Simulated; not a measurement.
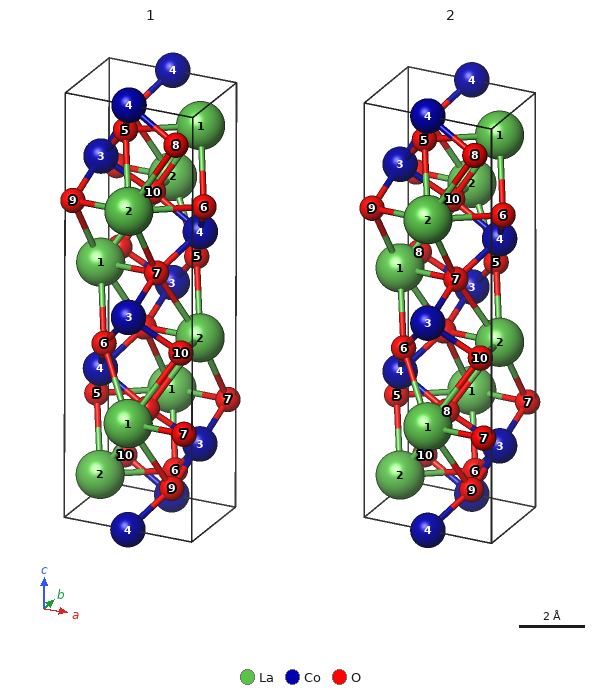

Two geometries of crystalline LaCoO3 (built on the LaCoO3-type type): one is the relaxed structure, the other was perturbed away from it. The picture is a ball-and-stick view of the conventional cell (3 times the calculation's cell), seen slightly off an axis. Lengths and directions refer to the drawn axes.

The calculation used DFT PBE+U, scalar-relativistic, plane waves, PAW. Set-up: plane-wave cutoff 420 eV; k-point mesh 4 × 4 × 4; occupations gaussian; smearing width 0.05 eV; U Co 3.3 eV; collinear spin.

Which one is perturbed?

Answer. Structure 1 is the perturbed one. The cell is strained by +3.0 % along [1 −1 2] and none across it (volume +3.0 %), the atoms keeping their fractional coordinates. No relaxation follows. The energy rises by 8.7 meV per atom. The pressure goes from 0.0 to −4.5 GPa. The principal stresses (compression positive) are −7.9 GPa along [1 −1 2] and −2.8 GPa across it. The largest forces, 0.066 eV/Å, act on O5 and O6; on O5 it points along [−1 −1 0]. The absolute magnetisation per cell goes from 1.34 to 1.58 μB (net moment 0.00 and 0.00 μB). The gap on the k-mesh goes from 1.02 to 1.08 eV. Among the bonded contacts that change: La–O 2.715 → 2.740 to 2.777 Å, Co–O 1.952 → 1.958 to 1.989 Å, La–O 2.408 → 2.408 to 2.414 Å. The space group (tolerance 0.01 Å) goes from R-3c (No. 167) to C2/c (No. 15).

Wall times with 10 atoms in the input: PBE+U single point, 24 s; PBE+U fixed-volume relaxation, 45 s. They ran on 4 threads of Intel Xeon Platinum 8259CL (Skylake/Cascade Lake). Launch command: `dft run input.yaml --threads 4 --pin off --max-ram 8192MiB --backend cpu --events-out ev --progress --plain --runs-dir out`. This isn't a like-for-like benchmark. The hosts were shared, and the program was a development build.
